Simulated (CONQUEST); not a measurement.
# A series of single points on TaAs

System: TaAs (8 atoms in the cell).
Method: Kohn-Sham DFT of a periodic cell, PBE, PseudoDojo NC PBE, no spin polarisation (CONQUEST 1.3).

The 7 runs differ only in the geometry, by an even scaling of the cell at fixed fractional positions. The structure derives from a Materials Project entry.

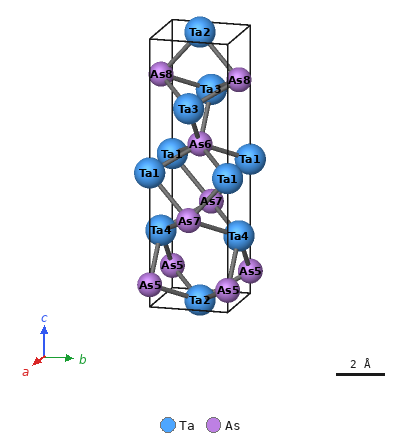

Figure 1. The structure of run 4 (ball-and-stick view of the cell of the calculation, seen slightly off an axis; atoms are numbered from 1 in the order of the input).

### Input of run 4
```
IO.Title TaAs
IO.Coordinates coords.dat
IO.FractionalAtomicCoords T
IO.Iprint 2
IO.Iprint_init 1
General.NumberOfSpecies 2
General.PseudopotentialType hamann
AtomMove.TypeOfRun static
AtomMove.FullStress T
Grid.PointsAlongX 36
Grid.PointsAlongY 36
Grid.PointsAlongZ 120
DM.SolutionMethod diagon
Diag.MPMesh T
Diag.GammaCentred T
Diag.MPMeshX 6
Diag.MPMeshY 6
Diag.MPMeshZ 2
Diag.kT 0.00183747
minE.SCTolerance 1e-6
SC.MaxIters 100
IO.AtomChargeOutput T
%block ChemicalSpeciesLabel
1 180.950 Ta
2 74.920 As
%endblock
```

Command:
```bash
Conquest
```

Lattice vectors (Å) and fractional positions of run 4:
```
   3.443627    0.000000    0.000000
   0.000000    3.443627    0.000000
   0.000000    0.000000   11.735883
Ta  0.000000  0.000000  0.499967
Ta  0.500000  0.500000  0.999967
Ta  0.000000  0.500000  0.749967
Ta  0.500000  0.000000  0.249967
As  0.000000  0.000000  0.082632
As  0.500000  0.500000  0.582632
As  0.000000  0.500000  0.332632
As  0.500000  0.000000  0.832632
```

Run 5 has the same physical settings and fractional positions; its lattice vectors (Å) are:
```
   3.466433    0.000000    0.000000
   0.000000    3.466433    0.000000
   0.000000    0.000000   11.813606
```

### Results, with one run withheld

| run | volume per atom (Å³) | free energy per atom, from the lowest run given (meV) | pressure (GPa) | gap on the mesh (eV) |
| --- | --- | --- | --- | --- |
| 1 | 16.353 | 78.17 | 19.00 | 0.08 |
| 2 | 16.700 | 43.01 | 13.46 | 0.09 |
| 3 | 17.048 | 19.46 | 8.51 | 0.10 |
| 4 | 17.396 | 5.30 | 4.68 | 0.10 |
| 5 | 17.744 | ? | ? | ? |
| 6 | 18.092 | 0.00 | −2.38 | 0.11 |
| 7 | 18.440 | 8.80 | −5.54 | 0.11 |

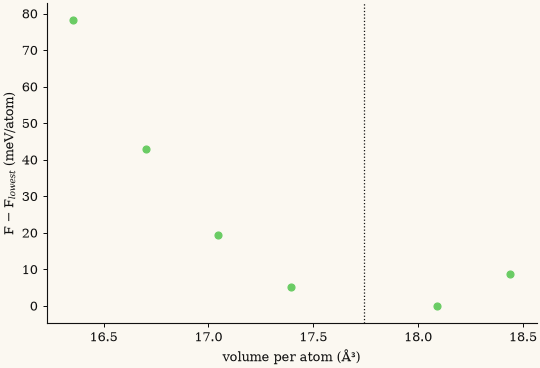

Figure 2. Free energy per atom of the runs given; the dotted line marks run 5.

What should run 5 give?

A cubic polynomial in V^(−2/3) (the Birch–Murnaghan form), fitted to the 6 runs given, misses them by at most 0.41 meV per atom. With x = V^(−2/3) − 0.14943 Å⁻², it reads F = 7.603 + 6068.7 x + 1.0339e+06 x² + 3.5809e+06 x³ (meV per atom). At run 5 it gives −1.10 meV per atom, and the run itself gives −1.24. The slope of the fit gives a pressure −dF/dV of 0.97 GPa there, and the run prints 1.25 GPa. The two needn't agree exactly: the fit is approximate, and the printed stress carries an error of its own. The fit has its minimum at 17.843 Å³ per atom, where V d²F/dV² gives 172 GPa. Cell shape and fractional positions are held, so this is the stiffness under even scaling; the relaxed bulk modulus wasn't computed. The gap on the mesh goes, without turning, from 0.08 eV in run 1 to 0.11 eV in run 7; run 5 has 0.11 eV. These are gaps of this functional on this mesh, which can miss the band edges; they aren't the measured gap.

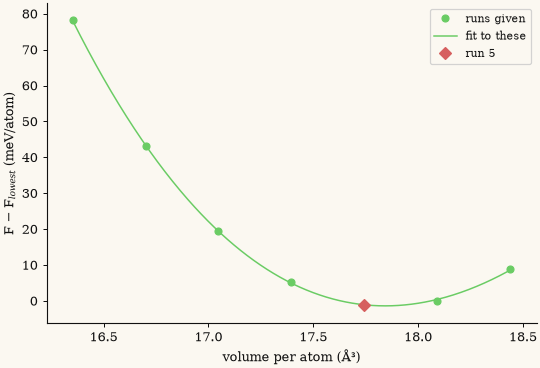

Figure 3. The fit and the withheld run.

### Some lines of the output (run 5)
```
[...]
          DFT Total Energy                 :      -684.722828601914898 Ha
          Free Energy (E-TS)               :      -684.732811709277939 Ha
          DFT Total Energy                 :      -684.730722132577512 Ha
          Free Energy (E-TS)               :      -684.732251031421356 Ha
          DFT Total Energy                 :      -684.731547774145383 Ha
          Free Energy (E-TS)               :      -684.732241414524651 Ha
          DFT Total Energy                 :      -684.731568342462197 Ha
          Free Energy (E-TS)               :      -684.732241205387822 Ha
          DFT Total Energy                 :      -684.731566027571944 Ha
          Free Energy (E-TS)               :      -684.732240496463419 Ha
          DFT Total Energy                 :      -684.731566539848700 Ha
      | Free Energy as E-TS      =      -684.732240496463419 Ha
      |* DFT total energy        =      -684.731566539848700 Ha
    force: Average pressure:      1.25120088 GPa
```

Notes: Spin–orbit coupling is left out, which matters for Ta. With a small basis of atomic orbitals these values can differ much from converged plane-wave results.

Cost: 7 timed runs behind this (PBE equation of state) took 70 to 79 s of wall time each (median 74 s), on one thread of AMD EPYC 9R45 (Zen 5). The hosts were shared with other jobs, which can slow a run.
